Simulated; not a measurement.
# VO2 (C2/m): settings compared, part 2 of 2

## (5) Single point, PBE, collinear spin, ferromagnetic start

File input.yaml:

```yaml
crystal:
  lattice:
    - [2.512075, -1.533597, 0.0]
    - [2.512075, 1.533597, 0.0]
    - [-1.552908, 0.0, 4.803229]
  atoms:
    - { symbol: V, position: [0.0, 0.0, 0.0], spin: 2.0 }
    - { symbol: O, position: [0.261671, 0.261671, 0.79892] }
    - { symbol: O, position: [0.738329, 0.738329, 0.20108] }
hamiltonian:
  xc: pbe
  pseudopotentials: { kind: paw }
magnetization:
  spin_polarized: true
kpoints:
  mp_grid: { grid: [10, 10, 6] }
scf:
  occupations: { method: gaussian, width: 0.018 }
output:
  forces: true
  stress: true
  eigenvalues: true
```

Run with:

```console
> dft run input.yaml --threads 2 --pin off --max-ram 5632MiB --backend cpu --events-out ev --progress --plain --runs-dir out
```

Run time: 20 s. Hardware: 2 threads of Intel Xeon at 2.50GHz (Skylake/Cascade Lake), shared host; peak memory 0.48 GiB.

It converged, with:

```
Free energy            : -4048.8222 eV
Pressure               : -7.3 GPa
Largest force          : 0.513 eV/Å
Band gap on the k mesh : none (metal or under the smearing width)
Net moment             : 1.00 μB per cell
Absolute moment        : 1.19 μB per cell
Site moments           : V +0.82; O -0.04 μB
```

Forces on the atoms (eV/Å):
```
V    0.000  0.000  0.000
O    0.160  0.000  0.487
O   -0.160  0.000 -0.487
```

Stress tensor (GPa, compression positive):
```
 -7.96   0.00  -1.26
  0.00 -10.68   0.00
 -1.26   0.00  -3.15
```

Levels at points of the mesh, in eV from the Fermi level:
Spin up:
| k point | band 9 | band 10 | band 11 | band 12 | band 13 | band 14 | band 15 | band 16 | band 17 | band 18 |
| --- | --- | --- | --- | --- | --- | --- | --- | --- | --- | --- |
| (0.00, 0.00, 0.00) | -5.76 | -2.17 | -2.08 | -1.98 | -0.66 | -0.51 | 1.10 | 3.54 | 3.83 | 5.86 |
| (0.00, 0.00, -0.50) | -5.45 | -3.02 | -2.21 | -2.12 | -0.66 | -0.50 | 1.12 | 3.55 | 3.87 | 7.73 |
| (0.00, -0.50, 0.00) | -4.77 | -4.09 | -3.15 | -2.71 | -0.22 | 0.19 | 0.53 | 2.89 | 3.72 | 10.54 |
| (0.00, -0.50, -0.50) | -4.97 | -3.62 | -3.23 | -2.49 | -0.29 | 0.10 | 0.52 | 2.97 | 3.77 | 9.92 |
| (-0.50, -0.50, 0.00) | -4.63 | -3.74 | -3.61 | -2.60 | -0.61 | 0.28 | 0.61 | 3.36 | 3.47 | 9.67 |
| (-0.50, -0.50, -0.50) | -4.42 | -4.14 | -3.53 | -2.83 | -0.44 | 0.28 | 0.62 | 3.21 | 3.42 | 10.33 |
Spin down:
```tsv
k point	band 9	band 10	band 11	band 12	band 13	band 14	band 15	band 16
(0.00, 0.00, 0.00)	-5.54	-2.25	-2.15	-2.05	0.36	0.70	2.32	3.88
(0.00, 0.00, -0.50)	-5.20	-3.08	-2.29	-2.18	0.37	0.72	2.27	3.89
(0.00, -0.50, 0.00)	-4.74	-3.93	-3.19	-2.77	0.91	1.33	1.74	3.33
(0.00, -0.50, -0.50)	-4.78	-3.45	-3.26	-2.54	0.72	1.33	1.75	3.39
(-0.50, -0.50, 0.00)	-4.60	-3.64	-3.54	-2.64	0.91	1.18	1.50	3.88
(-0.50, -0.50, -0.50)	-4.43	-3.94	-3.56	-2.87	1.04	1.17	1.53	3.80
```

Caveat: the pressure holds a Pulay correction of +0.7 GPa for the finite cutoff; semilocal functionals often make such compounds metallic where correlation or magnetic order opens a gap, which also shifts bond lengths.

## (6) Relaxation of cell and atoms, revPBE+D3(BJ), collinear spin, ferromagnetic start

Edit input.yaml of step 5 so:

```diff
@@ -10,4 +10,5 @@
 hamiltonian:
-  xc: pbe
+  xc: revpbe
   pseudopotentials: { kind: paw }
+  dispersion: d3bj
 magnetization:
@@ -17,3 +18,3 @@
 scf:
-  occupations: { method: gaussian, width: 0.018 }
+  occupations: { method: fermi_dirac, width: 0.05 }
 output:
@@ -21,2 +22,5 @@
   stress: true
-  eigenvalues: true
+relax:
+  f_tol: 0.01
+  max_steps: 40
+  cell: { stress_tol: 0.05 }
```

Potentials or basis: built-in PAW.

Run with:

```console
> dft run input.yaml --threads 2 --pin off --max-ram 5632MiB --backend cpu --events-out ev --progress --plain --runs-dir out
```

Run time: 3.1 min. Hardware: 2 threads of Intel Xeon at 2.50GHz (Skylake/Cascade Lake), shared host; peak memory 0.5 GiB.

It converged, with:

```
Free energy                : -4055.8101 eV
Relaxed volume             : 10.54 Å³/atom
Relaxed cell               : a = 2.870 Å, b = 2.870 Å, c = 4.731 Å, α = 107.65°, β = 107.65°, γ = 60.00°
Space group after relaxing : R-3m (No. 166)
Energy gained by relaxing  : 56.3 meV/atom
Ionic steps                : 15
Pressure after relaxing    : 0.0 GPa
Net moment                 : 1.00 μB per cell
Absolute moment            : 1.11 μB per cell
Site moments               : V +0.79; O -0.02 μB
```

Step by step:
```tsv
step	energy change (eV)	largest force (eV/Å)	volume (Å³)
1	0.0000	0.3579	37.01
2	-0.1096	0.3431	33.75
3	-0.1642	0.3144	30.80
4	-0.1680	0.3746	31.96
5	-0.1757	0.0482	31.92
6	-0.1772	0.0206	31.89
7	-0.1774	0.0250	31.97
8	-0.1776	0.0069	31.98
9	-0.1777	0.0003	31.97
10	-0.1682	0.0012	31.97
11	-0.1705	0.0007	31.60
12	-0.1703	0.0008	31.65
13	-0.1690	0.0006	31.65
14	-0.1691	0.0001	31.62
15	-0.1690	0.0001	31.62
```

Final structure:
```
V O
1.0
     2.48553   -1.43517   -0.03233
     2.48553    1.43517   -0.03233
    -1.59831    0.00000    4.45263
V O
1 2
Direct
  0.00000 0.00000 0.00000
  0.25812 0.25812 0.77423
  0.74188 0.74188 0.22577
```

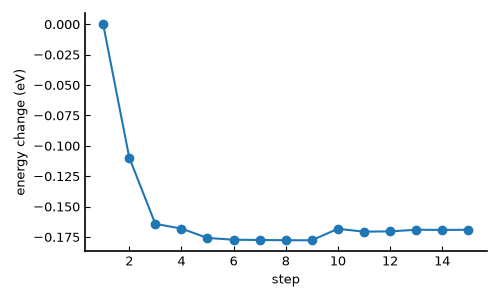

Energy along the run.

Caveat: the plane-wave basis is chosen anew once the cell has moved, so the energies of steps on either side of that aren't comparable; the pressure holds a Pulay correction of +0.7 GPa for the finite cutoff. Zero-point motion and thermal expansion aren't in these numbers.

## (7) The runs side by side

| task | level | cell | smearing | gap on the mesh (eV) | pressure (GPa) | moment (μB) | largest force (eV/Å) |
| --- | --- | --- | --- | --- | --- | --- | --- |
| single point | PBE | as given | gaussian 0.015 eV | none | -7.3 | 1.00 | 0.51 |
| single point | PBE | as given | gaussian 0.016 eV | none | -7.3 | 1.00 | 0.51 |
| single point | PBE | as given | gaussian 0.017 eV | none | -7.3 | 1.00 | 0.51 |
| single point | PBE | as given | gaussian 0.018 eV | none | -7.3 | 1.00 | 0.51 |
| relaxation of cell and atoms | revPBE+D3(BJ) | relaxed | fermi-dirac 0.05 eV | - | 0.0 | 1.00 | - |

Alike in all rows: potentials or basis built-in PAW; spin collinear, ferromagnetic start; k mesh 10 × 10 × 6; cutoff (eV) 420.

Every run on the cell as given and a fine mesh finds a metal.

Caveats: semilocal functionals often make such compounds metallic where correlation or magnetic order opens a gap, which also shifts bond lengths (some runs); the plane-wave basis is chosen anew once the cell has moved, so the energies of steps on either side of that aren't comparable (some runs).

Absolute energies hang on the potentials; compare differences alone.
